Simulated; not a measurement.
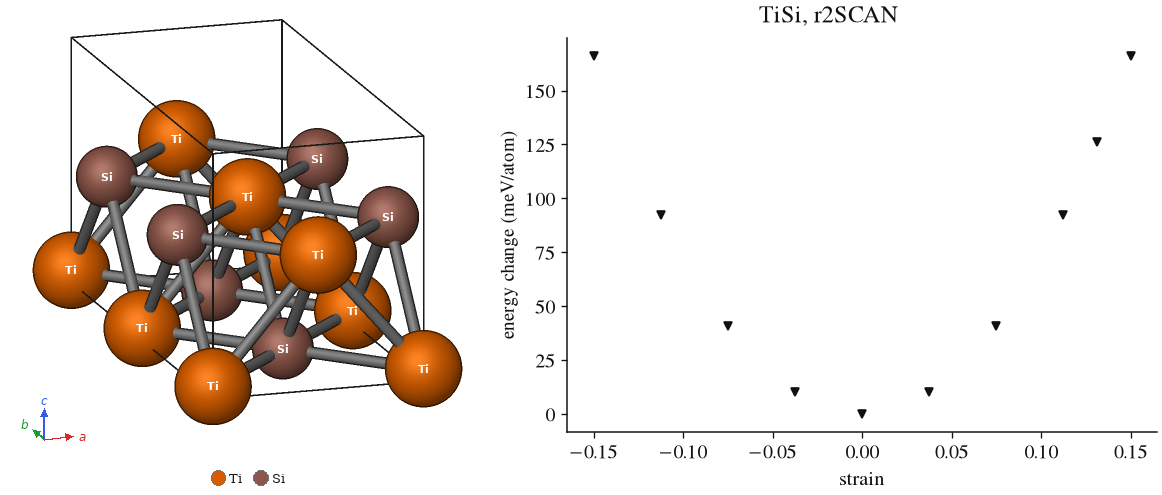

The picture above shows the energy change against strain for TiSi, space group Cmmm (No. 65). The cell is drawn beside the plot.

Structure:
```xyz
8
Lattice="3.6265 0.0000 0.0000 0.0000 7.6155 0.0000 0.0000 0.0000 4.1679" Properties=species:S:1:pos:R:3 pbc="T T T"
Ti    0.0000    3.8077    0.2115
Ti    1.8132    3.8077    2.2954
Ti    1.8132    0.0000    2.2954
Ti    0.0000    0.0000    0.2115
Si    0.0000    5.7116    2.2954
Si    0.0000    1.9039    2.2954
Si    1.8132    1.9039    0.2115
Si    1.8132    5.7116    0.2115
```

Calculation: homogeneous strain of a crystal along one Voigt pattern with engineering shear, fractional coordinates fixed, by plane-wave density functional theory with PAW datasets, free energies less that of the undisturbed cell; scalar-relativistic. Level: r2SCAN, no spin polarisation.

```
       setting                                                          value
   wave cutoff                                                         500 eV
        k mesh                                                        12×6×10
   occupations                                                       Gaussian
smearing width                                                        0.15 eV
       k shift                                         (0, 0, 0) (mesh steps)
         start                                                        relaxed
strain pattern  (0, 0, 0, 0, 0, 1) (xx yy zz yz xz xy with engineering shear)
```

The points at strain −0.1125, −0.0375, 0.075 and 0.15 follow from computed ones by symmetry.

Does the undistorted structure sit at the bottom of the curve?

Yes: the energy rises on both sides of the starting structure, which is therefore a minimum along this path.

Time and hardware: 6 of the runs behind this (r2SCAN single point; inputs of 8 atoms) took 29 to 38 s of wall time each (median 36 s), on 2 threads of Intel Xeon 6975P-C (Granite Rapids). Launch command: `dft run input.yaml --threads 2 --pin off --max-ram 5120MiB --backend cpu --events-out ev --progress --plain --runs-dir out`. The hosts were shared, so the times are rough. The program was a development build.
